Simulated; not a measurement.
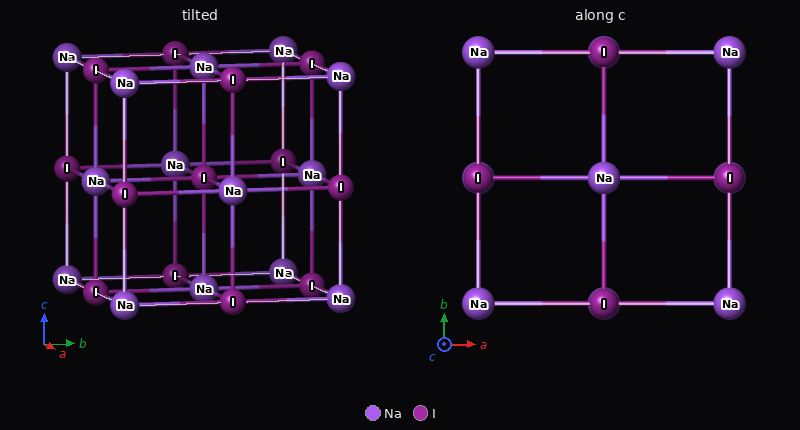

Ball-and-stick representation of a periodic structure, projected slightly off an axis and along the c axis. One conventional unit cell is outlined, and atoms on its boundary appear in each equivalent place. Cell: a = 6.53 Å, b = 6.53 Å, c = 6.53 Å, α = 90.00°, β = 90.00°, γ = 90.00°.

Its origin is a structure as deposited in the Crystallography Open Database. Earlier steps of the study, as a rule a relaxation of our own, may have changed the cell and positions, so they can lie some per cent off the listed ones. It was the input of a calculation with the program.

Q: Describe the crystal.

A: The structure is one of NaI. The space group is Fm-3m (No. 225); the lattice is face-centred cubic. This arrangement goes by the name rock salt (NaCl type). In the cell are 4 Na, 4 I, which makes 4 formula units. The neighbours of Na are six I in an octahedral arrangement at about 3.3 Å. Each I atom has six Na in an octahedral arrangement at about 3.3 Å around it. The bonds build a three-dimensional framework.

Computed with DFT PBE, scalar-relativistic, plane waves, PAW. Settings: a basis cut at 420 eV, k-points about 0.28 Å⁻¹ apart, Gaussian smearing of 0.02 eV, no spin polarisation.

Q: Does it come out as a metal, or with a gap?

A: An insulator at this level, with a gap of 3.58 eV, direct.

Q: What does a Bader analysis give?

A: Na +0.86 e; I -0.86 e.

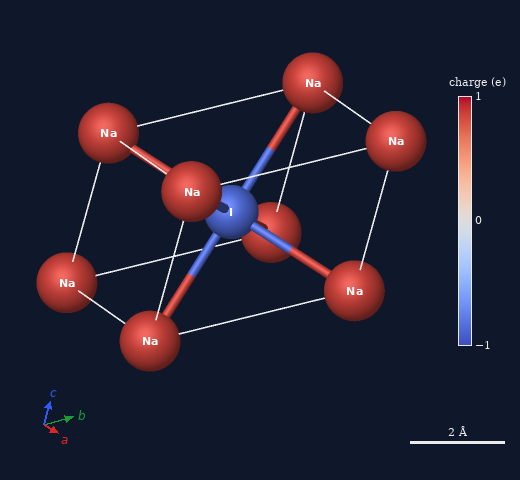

The atoms coloured by those charges. The run's cell of 2 atoms is drawn, so axes and origin can differ from the first picture.

Q: Does the calculation find this structure at rest?

A: Yes. All forces vanish to within 0.01 eV/Å. The pressure is 0.0 GPa, close to zero.

Cost: a run of the PBE single point behind this (2 atoms in its input) took 14 s of wall time on one thread of Arm Neoverse V1. Command: `dft run input.yaml --threads 1 --pin off --max-ram 2560MiB --backend cpu --events-out ev --progress --plain --runs-dir out`. The host was shared, so the time is rough. The program was a development build.
